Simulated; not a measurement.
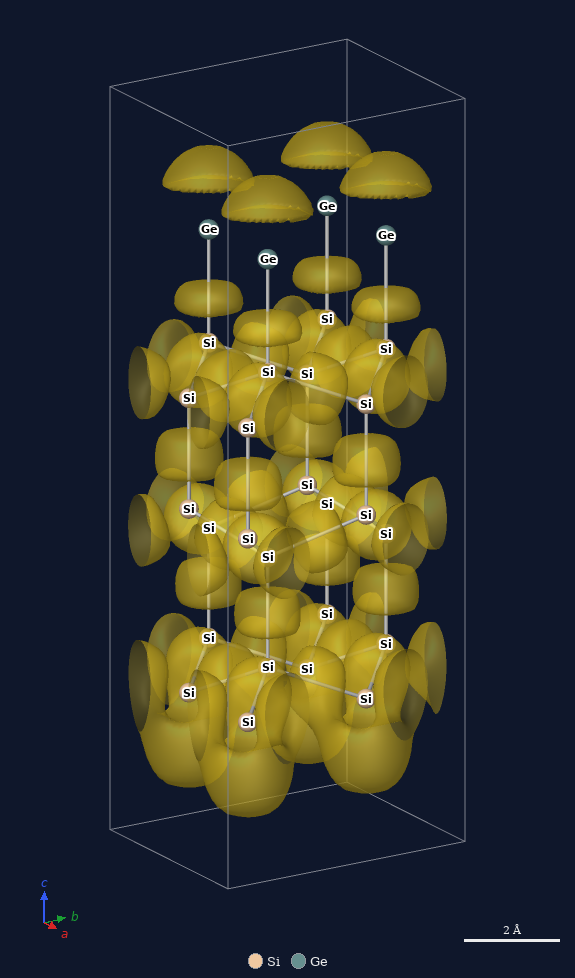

Si$_{6}$Ge (slab). Isosurface of the ELF at 0.75 (yellow), seen slightly off an axis. Core shells and regions of very low density are left out. Sticks mark near contacts.

Relaxed with some atoms held in place (force components of up to 0.7 eV/Å remain on those); spin-polarised.

All numbers below come from DFT PBEsol, scalar-relativistic, plane waves, PAW.

Identify the bonds, lone pairs and shells in this picture.

Answer. At this value the surface marks out one region between bonded Ge–Si atoms, eight regions between bonded Si–Si atoms, one region on Si in which the atom's valence shell and bonds are merged and one lobe on Ge, pointing away from the bonds (lone pairs), counted in one cell of 7 atoms. Counts are for one cell; the picture repeats the cell along the surface. Along the contacts the grid gives the following. Si–Si (2.34 Å): the ELF peaks at about 0.95 between the atoms. Si–Ge (2.43 Å): the ELF peaks at about 0.90 in the valence shell of Si, 0.9 Å from its nucleus, and is about 0.85 at the midpoint.

Cost: the PBEsol relaxation behind this (7 atoms in its input) took 67 s on one thread of AMD EPYC 9R45 (Zen 5), with a peak memory of 0.67 GiB. The command was `dft run input.yaml --threads 1 --pin off --max-ram 2560MiB --backend cpu --events-out ev --progress --plain --runs-dir out`. The host was shared, so the time is rough. The program was a development build.
